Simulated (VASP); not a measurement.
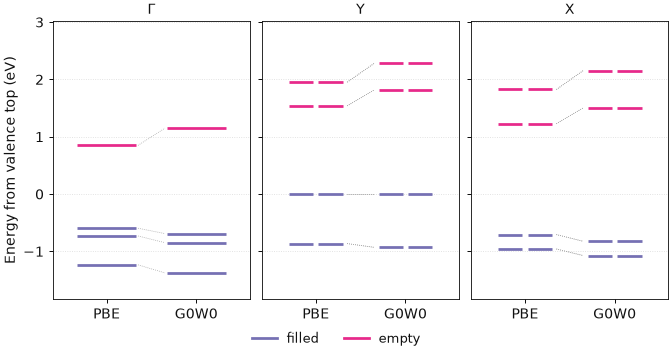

Levels at Γ, Y and X in PBE and in G0W0, each set counted from its own valence top. In reduced coordinates of the cell that was run, Y is (0, 0, 0.5) and X is (0, 0.5, 0).

System: SnS, space group Pnma (No. 62), 8 atoms in the cell; a = 11.10 Å, b = 3.99 Å, c = 4.23 Å, α = 90.00°, β = 90.00°, γ = 90.00°. Starting point: PBE, VASP PAW PBE potentials, release 64 (Sn_d_GW, S_GW), no spin polarisation, no spin-orbit coupling, 1×4×4 k mesh, 500 eV cutoff, Gaussian smearing of 0.01 eV (VASP 6.6.1). Many-body step: G0W0 with GW iterations 1, cutoff of the response function 150 eV, frequency points 48 and empty bands 726.

What does G0W0 do to the gap?

Over the k points that were corrected, the smallest gap goes from 0.85 eV in PBE (Y to Γ) to 1.15 eV in G0W0 (Y to Γ), a change of +0.30 eV (+35 %).

Is the correction a rigid shift of the empty levels?

Counted from the valence top, the lowest empty level moves by +0.30 eV at Γ, +0.28 eV at Y and +0.27 eV at X; over the 9 points that were corrected the shifts run from +0.27 to +0.39 eV: a spread of 0.12 eV on a mean of 0.31 eV, so one scissor shift describes this level only roughly. The top filled level also moves against the valence top, by −0.17 eV at S.

What are the quasiparticle weights at the band edges?

The quasiparticle weight (renormalisation factor) lies between 0.73 and 0.77 for the top filled and first empty levels.

```
k point  PBE direct gap (eV)  G0W0 direct gap (eV)
      Γ                 1.45                  1.84
      Y                 1.54                  1.82
      X                 1.94                  2.33
```

The k mesh is coarse (spacing up to 0.57 Å⁻¹), so the values aren't converged. Bands, screening cutoff and mesh are small and nothing is extrapolated, so the quasiparticle values aren't converged. An odd mesh through Γ misses points on the zone boundary, where band edges often lie. Spin-orbit coupling is left out, which matters for Sn. The cell was derived from a database entry in an earlier step, so it needn't be the measured one.

The VASP run behind this (8 atoms in its input) took 30 min (wall time) on 4 MPI ranks of Intel Xeon Platinum 8488C (Sapphire Rapids). The command was `mpirun -np 4 vasp_std > vasp.out`. The host was shared with other jobs.
